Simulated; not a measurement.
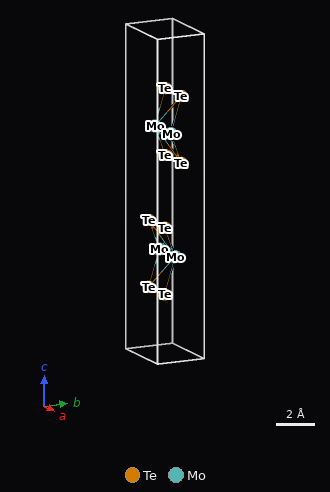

**Figure 1.** The input geometry (ball-and-stick view of the 2 × 1 repeat of the cell, with the vacuum cut short, seen slightly off an axis). An atom can appear more than once, as a periodic image. Near neighbours in the periodic cell (some may lie outside the picture): Te has 3 Mo at 2.68 to 2.69 Å; Mo has 6 Te at 2.68 to 2.69 Å.

## Run report: MoTe2, single-point calculation

- system: MoTe2 (P-1, 6 atoms in the cell)
- method: DFT LDA, scalar-relativistic, plane waves, PAW, no spin polarisation

The structure derives from a Materials Project entry. It belongs to a series of runs on one base structure; here: mode 4 (20.3 1/cm) frozen in, largest displacement -0.200 A.

## What the program printed
```
Engine: dft, x86_64-unknown-linux-gnu
Pseudopotentials: kind: paw
Pseudopotential: Te, paw, valence charge 16, recommended cutoff 420 eV (normal), Te.paw
Pseudopotential: Mo, paw, valence charge 14, recommended cutoff 420 eV (normal), Mo.paw
Functional definition: SPW92
  exchange = slater_x
  correlation = pw_c
Crystal: 6 atoms, lattice volume = 262.022 Å³
Basis set: ecut = 420 eV, 5105 PW (Γ)
Bands: 56, of which v1, the nominal top of the filled ones, is band 46 counted from 1 (45 counted from 0)
Symmetry: 2 space group operations
Space group: P-1 (ITA 2), of the structure as read, at distance tolerance 6.4e-5 Å
k-points: 148 of 288
Non-local potential: Te, projectors of the file, l = 0: 2, l = 1: 2, l = 2: 2, l = 3: 2
Non-local potential: Mo, projectors of the file, l = 0: 3, l = 1: 2, l = 2: 2, l = 3: 1
PAW form: soft (Blöchl's): semilocal exchange-correlation on the pseudo side does not see the compensation charge
PAW frozen core: Te, regenerated for the run's functional, and the local potential with it (the file was generated under x = pbe(κ = 0.804, μ = 0.2195149727645171), c = pbe(β = 0.06672455060314922))
PAW frozen core: Mo, regenerated for the run's functional, and the local potential with it (the file was generated under x = pbe(κ = 0.804, μ = 0.2195149727645171), c = pbe(β = 0.06672455060314922))
PAW one-centre angular grid: Te, 590 points (default); XC on 64 Gauss nodes
PAW one-centre angular grid: Mo, 590 points (default); XC on 64 Gauss nodes
Initial density: superposition of atomic densities (neutral atoms: chi_scale 0, normalization atom), corrected by the library's trained network
Initial wavefunctions: pseudopotential atomic-orbital guess
Functional: x = slater, c = lda
SCF iter   1: F=—  HF=-36996.096787 eV  |F-HF|=—  |Δ(HF+E_count)|=         —  Δρ=5.67e-3  dr2=1.27e-1  ethr=1.77e-3  ⟨swp⟩=11.7  Hψ=38405  notcnv=0  defer=12
preconditioner: auto → Resta (q_TF=auto, 2.292 Å⁻¹)  ε∞=4.4  [insulator: Δε(μ)=0.900 eV  Ē_g=7.519 eV  σ=0.050 eV  W_gap=1.00  n_scr=60 (ndim 8)  ℏωp=13.8 eV  f_vac=0.445  D(μ)=0.00/eV (n_scr^D=0)  ε∞_Penn≈4.4  vacuum switching on, ρ_ref=4.1e-3 e/Å³]
SCF iter   2: F=—  HF=-36996.087434 eV  |F-HF|=—  |Δ(HF+E_count)|=   9.35e-3  Δρ=3.07e-3  dr2=6.20e-2  ethr=1.38e-4  ⟨swp⟩=2.6  Hψ=12695  notcnv=0  defer=452
SCF iter   3: F=—  HF=-36996.083057 eV  |F-HF|=—  |Δ(HF+E_count)|=   4.38e-3  Δρ=1.94e-3  dr2=7.90e-3  ethr=6.74e-5  ⟨swp⟩=2.0  Hψ=10102  notcnv=0  defer=452
SCF iter   4: F=—  HF=-36996.082748 eV  |F-HF|=—  |Δ(HF+E_count)|=   3.10e-4  Δρ=5.92e-4  dr2=1.28e-3  ethr=8.59e-6  ⟨swp⟩=2.0  Hψ=9946  notcnv=0  defer=452
SCF iter   5: F=—  HF=-36996.082703 eV  |F-HF|=—  |Δ(HF+E_count)|=   4.43e-5  Δρ=1.82e-4  dr2=1.73e-4  ethr=1.40e-6  ⟨swp⟩=2.2  Hψ=9764  notcnv=0  defer=452
SCF iter   6: F=—  HF=-36996.082695 eV  |F-HF|=—  |Δ(HF+E_count)|=   7.85e-6  Δρ=6.00e-5  dr2=1.58e-5  ethr=1.88e-7  ⟨swp⟩=2.0  Hψ=10039  notcnv=0  defer=452
SCF iter   7: F=—  HF=-36996.082746 eV  |F-HF|=—  |Δ(HF+E_count)|=   5.05e-5  Δρ=1.47e-5  dr2=2.27e-6  ethr=1.71e-8  ⟨swp⟩=2.0  Hψ=10071  notcnv=0  defer=452
SCF iter   8: F=—  HF=-36996.082746 eV  |F-HF|=—  |Δ(HF+E_count)|=   1.99e-7  Δρ=4.19e-6  dr2=1.53e-7  ethr=2.47e-9  ⟨swp⟩=2.4  Hψ=11172  notcnv=0  defer=452
SCF iter   9: F=-36996.082746 eV  HF=-36996.082746 eV  |F-HF|=9.23e-9  |Δ(HF+E_count)|=   5.56e-8  Δρ=1.47e-6  dr2=2.34e-8  ethr=1.09e-10  ⟨swp⟩=19.1  Hψ=61511  notcnv=0
SCF 1 converged in 9 iterations: F = -36996.082746 eV  dr2 = 2.34e-8
  greatest PAW one-centre occupation: 0.999 electrons in one spin orbital (limit 2), on the Te atom at site 2 (counted from 0), in its partial waves of l = 2
```

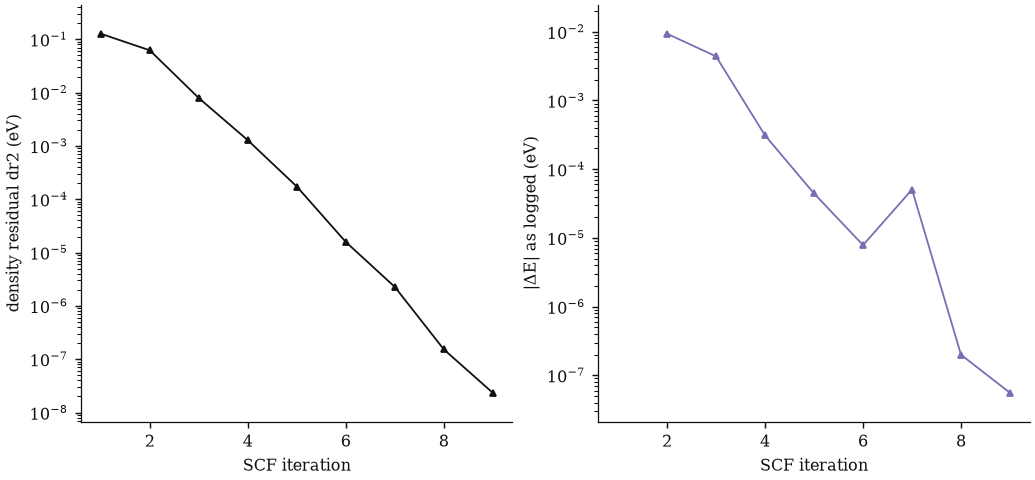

**Figure 2.** Convergence of the self-consistent field: density residual dr2 and size of the energy change against the SCF iteration. The residual falls at every step.

```
WARN: The output density's exchange-correlation potential varies sharply where the density is thin. Do not read a vacuum level from v_tot or v_xc, or from such a field of the output density. On a cell that repeats whose density bears no net charge and no dipole along the vacuum's axis use v_es (v_loc + v_h of the components); under efield.dipole_correction with no amplitude use v_es + v_field, which holds any external_charges[].barrier, or the levels of the report's work_function block, which leave it out; under a non-zero efield.amplitude the vacuum is tilted and has no level; on a cell that repeats and bears such a dipole with no correction it is tilted too, and efield.dipole_correction with no amplitude gives each side of its ramp a level where efield: is served; in a cell that repeats whose density bears a net charge (total_charge, or a fill off its count) it is curved and has none; of a slab under crystal.periodic whose density bears no net charge use v_es, which has a level on each side, short of where the two are joined; of another it falls or rises all the way out and has none; of a slab beside external_charges read slab_vacuum_level instead, which it has where they leave it neutral. The grid or the basis barely resolves most such structure, and the values can differ between equally converged runs; as a rule a tighter scf.convergence.dr2_threshold does not remove it. Where the density itself ripples (under the LDA too) a higher basis.ecutwfc lessens it. The files hold the spikes' plane waves up to the density's cutoff. Files: v_tot_of_output_density and the like, and their columns of v_z.tsv (output.write_potential); v_xc_of_output_density and the like, and their columns of v_comp_z.tsv (output.write_potential_components). Measured: with its Gaussian average of σ = 0.25 Å subtracted twice, the exchange-correlation potential is over 0.1 eV at 280 of the grid points where the equally averaged density (valence and model cores) is under 1e-3 e/Å³, and 0.326 eV at the most among them, at an averaged density of 1.1e-4 e/Å³. The input density's (outcome.potential() and, of a run that writes arrays, v_tot and v_xc) is over 0.1 eV, so measured, at 278 points of its own thin density, 0.328 eV at the most. See output.write_potential in the manual, Limitations
SCF converged after 9 iterations
Free energy (F): -36996.082746 eV
Harris-Foulkes:  -36996.082746 eV  (|F-HF|=9.23e-9)
Internal energy: -36996.082746 eV  (E = F + TS)
E sigma→0 (E₀):  -36996.082746 eV
Fermi energy:    5.262243 eV
--- Per-component energies (eV) ---
  E_band       = -1842.164465
  E_kinetic    = 1618.991632
  E_local      = -77719.465301  (includes V_loc(G=0)·N_el)
  E_nonlocal   = -920.147057
  E_hartree    = 38944.145325
  E_xc         = -863.805473
  E_vxc        = -881.466701  (∫ρ·V_xc dr)
  E_paw        = -24221.432608  (= ΣΔE_a)
  E_vpaw       = -1828.352023  (= ΣTr[D̂ρ^β])
  E_aug_tail   = -0.000655  (compensation charges beyond the density's cutoff)
  E_ewald      = 26161.971113
  E_core_change = 3.660277  (= ΣΔE_core)
  E_smearing   = -0.000000  (= −TS)
  E_closure    = -0.000000  (closes the sum)
  Σ components = -36996.082746   (vs F -36996.082746, Δ=0.00e0)
--- Forces (eV/Å), atoms counted from 1 ---
  atom   1  Te    -0.00576876    -0.02369709     0.03587412
  atom   2  Te     0.02742673     0.02771958     0.00120027
  atom   3  Te     0.00576876     0.02369709    -0.03587412
  atom   4  Te    -0.02742673    -0.02771958    -0.00120027
  atom   5  Mo     0.01335748     0.01803188    -0.00324068
  atom   6  Mo    -0.01335748    -0.01803188     0.00324068
  max |Σ_I F_I| component: 3.04e-18 eV/Å
--- Stress (GPa, compression-positive) ---
       -0.003862      -0.036794      -0.243098
       -0.036794       0.044180      -0.300528
       -0.243098      -0.300528       0.077879
  P = ⅓ Tr σ = 0.0394 GPa (0.394 kbar)
--- Band table (eV; the first three rows and the last of 148) ---
  k-point 0: bands = ["-55.7919", "-55.7919", "-31.7545", "-31.7541", "-31.7532", "-31.7528", "-31.7346", "-31.7345", "-31.7344", "-31.7344", "-31.6899", "-31.6876", "-31.6869", "-31.6866", "-31.6709", "-31.6687", "-31.6645", "-31.6643", "-31.6639", "-31.6639", "-31.6436", "-31.6435", "-30.0470", "-30.0470", "-29.8482", "-29.8482", "-29.8475", "-29.8475", "-8.3918", "-8.1819", "-7.4312", "-7.1373", "-0.9536", "-0.1972", "2.1328", "2.9957", "3.0020", "3.0021", "3.0110", "3.4031", "3.8099", "3.8238", "3.8346", "3.8367", "3.9319", "4.7996", "7.8430", "7.9609", "7.9720", "8.0405", "8.2131", "8.2568", "8.3011", "8.3921", "9.0941", "9.2497"]
  k-point 1: bands = ["-55.7919", "-55.7919", "-31.7545", "-31.7541", "-31.7532", "-31.7528", "-31.7346", "-31.7345", "-31.7344", "-31.7344", "-31.6899", "-31.6876", "-31.6869", "-31.6866", "-31.6709", "-31.6687", "-31.6645", "-31.6643", "-31.6639", "-31.6639", "-31.6436", "-31.6435", "-30.0470", "-30.0470", "-29.8482", "-29.8482", "-29.8475", "-29.8475", "-8.3918", "-8.1819", "-7.4312", "-7.1373", "-0.9536", "-0.1972", "2.1329", "2.9957", "3.0020", "3.0021", "3.0110", "3.4031", "3.8099", "3.8238", "3.8346", "3.8367", "3.9319", "4.7996", "7.8430", "7.9609", "7.9720", "8.0405", "8.2131", "8.2568", "8.3011", "8.3921", "9.1383", "9.1911"]
  k-point 2: bands = ["-55.7911", "-55.7911", "-31.7531", "-31.7527", "-31.7523", "-31.7519", "-31.7356", "-31.7356", "-31.7328", "-31.7327", "-31.6908", "-31.6882", "-31.6879", "-31.6871", "-31.6701", "-31.6683", "-31.6660", "-31.6659", "-31.6643", "-31.6642", "-31.6427", "-31.6426", "-30.0411", "-30.0411", "-29.8595", "-29.8595", "-29.8496", "-29.8496", "-8.2888", "-8.0796", "-7.3567", "-7.0689", "-0.8421", "-0.0882", "2.0528", "2.7709", "2.7913", "3.0827", "3.0921", "3.0977", "3.6841", "3.7025", "3.7769", "3.9505", "3.9978", "4.7754", "7.4719", "7.5944", "7.6860", "7.7464", "7.9325", "8.0725", "8.0771", "8.1397", "9.2537", "9.3948"]
  k-point 147: bands = ["-55.7804", "-55.7804", "-31.7684", "-31.7679", "-31.7367", "-31.7365", "-31.7287", "-31.7283", "-31.7099", "-31.7098", "-31.7025", "-31.7016", "-31.6935", "-31.6920", "-31.6821", "-31.6818", "-31.6680", "-31.6676", "-31.6585", "-31.6583", "-31.6306", "-31.6304", "-30.0143", "-30.0143", "-29.9616", "-29.9616", "-29.8784", "-29.8784", "-6.1461", "-6.0613", "-5.8690", "-5.8125", "-1.0942", "-0.9229", "-0.2394", "-0.1201", "1.0650", "1.4225", "2.2995", "2.3479", "2.7989", "2.9942", "3.8370", "3.8692", "4.4035", "4.5419", "6.2080", "6.2346", "6.4413", "6.6360", "7.7144", "8.3329", "8.3668", "8.6480", "8.8438", "8.9906"]
```

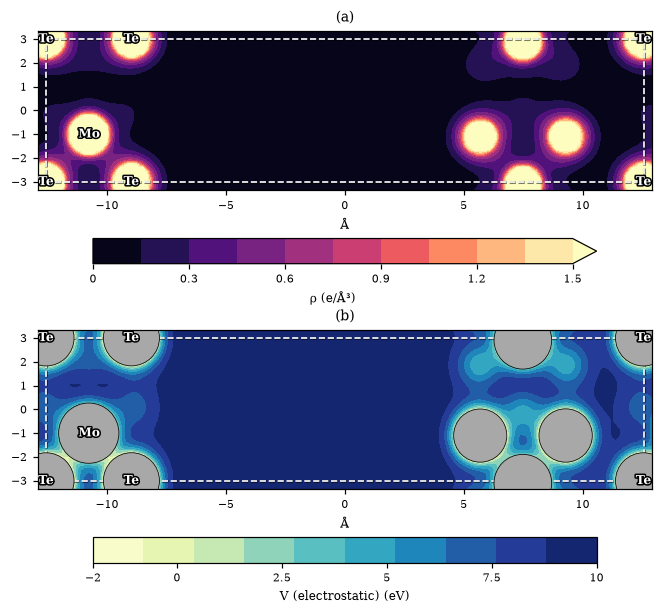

**Figure 3.** (a) valence charge density (pseudo); (b) electrostatic potential energy of an electron on the (110) plane of the conventional cell. Grey discs, where drawn, cover atomic cores. Atoms in the plane: Te and Mo. Te–Mo (2.69 Å): ρ is about 0.47 e/Å³ halfway. The density dies away to nearly zero in the voids. Outside the cores the potential energy rises away from the atoms and is highest about 3.6 Å from the nearest atoms; outside the discs it spans about 11 eV, and its zero is arbitrary. In a PAW calculation such maps are meaningful between the atoms, not at the nuclei.

The run was set up as follows.

## Input file
```yaml
crystal:
  lattice:
    - [3.4699282939, 0.0, 0.0]
    - [-1.7349641469, 3.0050460519, 0.0]
    - [0.0, 0.0, 25.1285054592]
  atoms:
    - { symbol: Te, position: [0.3939862813, 0.7110677062, 0.0652056089] }
    - { symbol: Te, position: [0.6023797433, 0.2862720392, 0.7918890471] }
    - { symbol: Te, position: [0.6060137187, 0.2889322938, 0.9347943911] }
    - { symbol: Te, position: [0.3976202567, 0.7137279608, 0.2081109529] }
    - { symbol: Mo, position: [0.2711853818, 0.6211712085, 0.8632306751] }
    - { symbol: Mo, position: [0.7288146182, 0.3788287915, 0.1367693249] }
basis:
  ecutwfc: 420
kpoints:
  mp_grid: { grid: [12, 12, 2] }
hamiltonian:
  xc: lda
scf:
  occupations: { method: gaussian, width: 0.05 }
output:
  forces: true
  stress: true
  eigenvalues: true
  write_density: true
  write_potential: true
  elf: true
  volumetric_format: npy
```

Run as:
```bash
dft run input.yaml --threads 2 --pin off --max-ram 5120MiB --backend cpu --events-out ev --progress --plain --runs-dir out
```

## Key numbers

| quantity | value |
| --- | --- |
| outcome | converged |
| space group (tolerance 0.01 Å) | P-1 (2) |
| electrons treated | 92 |
| free energy | −36996.0827 eV |
| Fermi energy | 5.262 eV |
| gap on the k-point mesh | 0.93 eV |
| pressure | 0.04 GPa |
| largest force (length of the vector) | 0.043 eV/Å |
| hardware | 2 threads of AMD EPYC (Zen 3), 64 GiB of memory available, shared host |
| wall time | 78 s (CPU time 2.6 min) |
| peak memory | 1.5 GiB |

## Remarks

The program warns: the exchange-correlation potential is rough where the density is thin.
